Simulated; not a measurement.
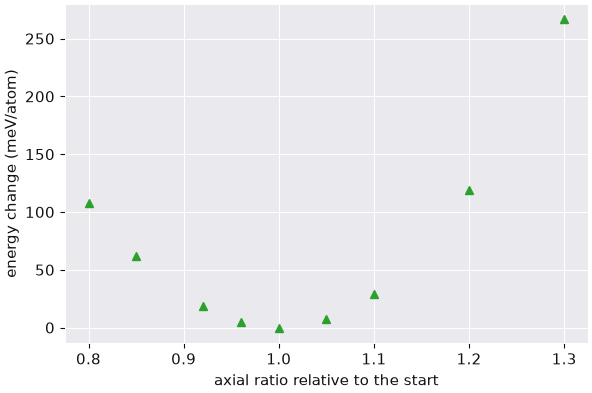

The plot gives the computed energy change against relative axial ratio for AlGaP₂, space group P-4m2 (No. 115).

Starting cell:
```yaml
crystal:
  lattice:
    - [3.86549, 0.00000, 0.00000]
    - [0.00000, 3.86549, 0.00000]
    - [0.00000, 0.00000, 5.45561]
  atoms:
    - { symbol: Al, position: [0.50000, 0.50000, 0.50000] }
    - { symbol: Ga, position: [0.00000, 0.00000, 0.00000] }
    - { symbol: P, position: [0.00000, 0.50000, 0.25039] }
    - { symbol: P, position: [0.50000, 0.00000, 0.74961] }
```

Calculation: deformation of a crystal at fixed volume, lengths along the axis scaled against those across it, fractional coordinates fixed, by plane-wave density functional theory with PAW datasets, free energies less that of the undisturbed cell, pressure positive in compression; scalar-relativistic. Level: PBE, no spin polarisation.

```
       setting                              value
   wave cutoff                             420 eV
        k mesh                              8×8×6
   occupations                           Gaussian
smearing width                            0.05 eV
       k shift             (0, 0, 0) (mesh steps)
         start                           as given
          path                         tetragonal
axis direction  (0, 0, 1) (Cartesian unit vector)
```

From this curve and the settings, what does the calculation give for the pressure and gap on the k mesh at the same points?

The pressure goes from 0.439 GPa at relative axial ratio 0.80 to 0.766 GPa at 1.30, not monotonically, with a high of 2.061 GPa at 1.00. The gap on the k mesh is zero at relative axial ratio 1.30 and open elsewhere, at most 1.628 eV at 1.00.

```tsv
axial ratio relative to the start	pressure (GPa)	gap on the k mesh (eV)
0.80	0.439	0.062
0.85	1.189	0.499
0.92	1.826	1.073
0.96	2.000	1.389
1.00	2.061	1.628
1.05	2.005	1.411
1.10	1.839	1.161
1.20	1.316	0.615
1.30	0.766	0.000
```

Note: gap closes along the scan on a mesh chosen for the insulator; reference crystal is not relaxed; the atomic fractions, and in a volume scan the shape, are frozen while scaling, which makes layered, chain and framework solids too stiff.

Time and hardware: 9 of the runs behind this (PBE single point; inputs of 4 atoms) took 14 to 23 s of wall time each (median 16 s), on one thread of Intel Xeon at 2.5 GHz (Skylake/Cascade Lake). Launch command: `dft run input.yaml --threads 1 --pin off --max-ram 2560MiB --backend cpu --events-out ev --progress --plain --runs-dir out`. The hosts were shared with other jobs. The program was a development build.
